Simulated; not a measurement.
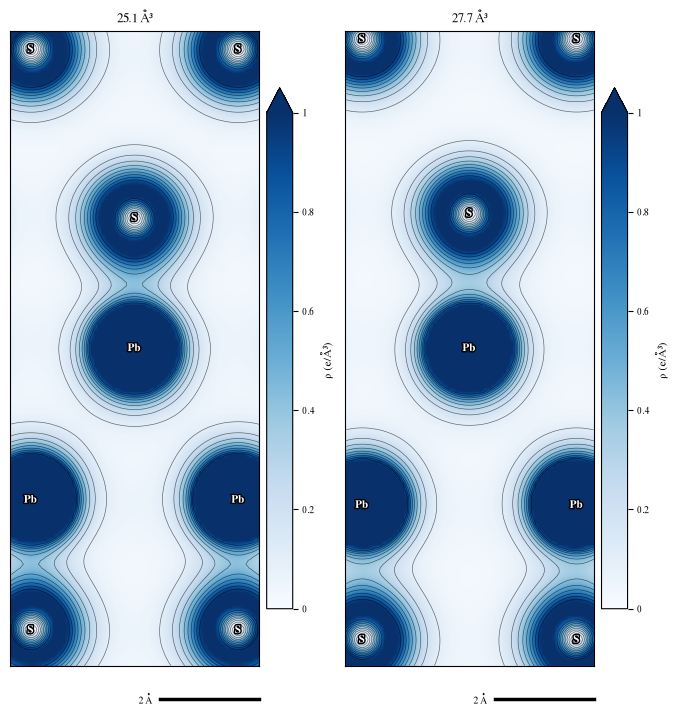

PbS. The valence pseudo-density of cells scaled evenly to different volumes (given per atom above each panel), on the (110) plane of each (indices in the axes of the cell below), at one length scale and on one colour scale.

A structure from a database of computed crystals, not necessarily the ambient phase.

The calculation used an electronic-structure code, Kohn-Sham DFT of a periodic cell, r2SCAN, built-in PAW.

The largest cell:

```
CELL_PARAMETERS angstrom
2.10732 -6.07014 0.00000
2.10732 6.07014 0.00000
0.00000 0.00000 4.33563
ATOMIC_POSITIONS crystal
Pb 0.13056 0.86944 0.25000
Pb 0.86944 0.13056 0.75000
S 0.35480 0.64520 0.25000
S 0.64520 0.35480 0.75000
```

| volume (Å³/atom) | Pb–S contact in the plane (Å) | ρ at its midpoint (e/Å³) | pressure (GPa) | gap on the mesh (eV) | 
| --- | --- | --- | --- | --- |
| 25.06 | 2.632 | 0.416 | 3.9 | 1.38 | 
| 25.60 | 2.651 | ? | ? | ? | 
| 27.73 | 2.722 | 0.358 | −2.1 | 1.60 | 

> Estimate the missing row, and compare with the calculation.

Over the known rows ln ρ falls by 1.67 per Å of Pb–S distance (the line through the two), which gives 0.403 e/Å³ at 2.651 Å; the calculation gives 0.403 e/Å³. For the pressure, a straight line in volume between the neighbouring rows gives 2.7 GPa; the calculation gives 2.4. For the gap on the mesh, a straight line in volume between the neighbouring rows gives 1.42 eV; the calculation gives 1.44.

Cost: 3 timed runs behind this (r2SCAN single point; inputs of 4 atoms) took 15 to 16 s of wall time each, on one thread of Intel Xeon at 2.3 GHz. Launch command: `dft run input.yaml --threads 1 --pin off --max-ram 3584MiB --backend cpu --events-out ev --progress --plain --runs-dir out`. The hosts were shared, and the program was a development build.
